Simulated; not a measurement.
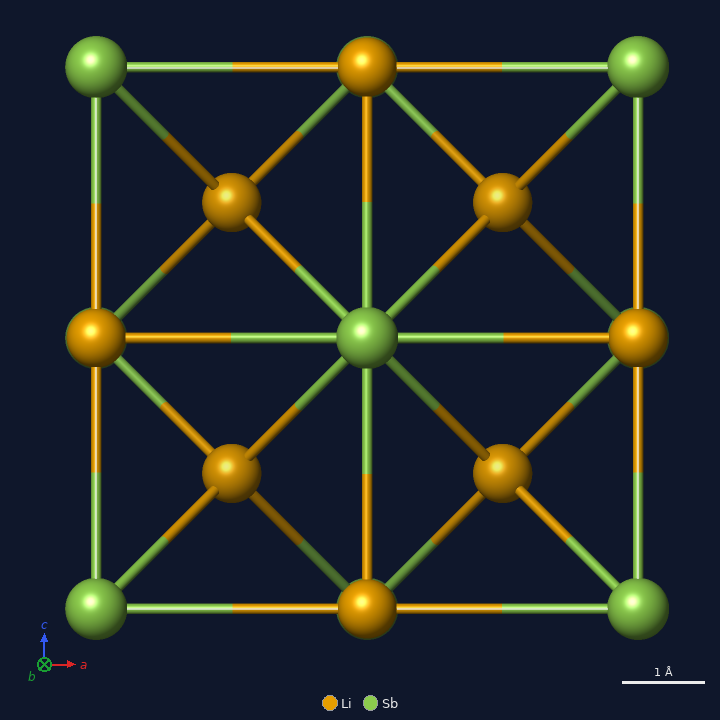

Shown here is a ball-and-stick view of the crystal, taken along the b axis. One conventional unit cell is outlined, and atoms on its boundary appear in each equivalent place.

The box has a = 6.66 Å, b = 6.66 Å, c = 6.66 Å, α = 90.00°, β = 90.00°, γ = 90.00°.

The composition is Li$_{3}$Sb.

### State the lattice type.

Face-centred cubic.

### Describe the bonded network.

The bonds build a three-dimensional framework.

Origin of the cell: a structure as deposited in the Crystallography Open Database. The cell was then strained or its atoms displaced on purpose. It went into a calculation with the program.

Run time: the PBE single point behind this (4 atoms in its input) needed 3.3 s of wall time on one thread (processor not recorded). The program was a development build.
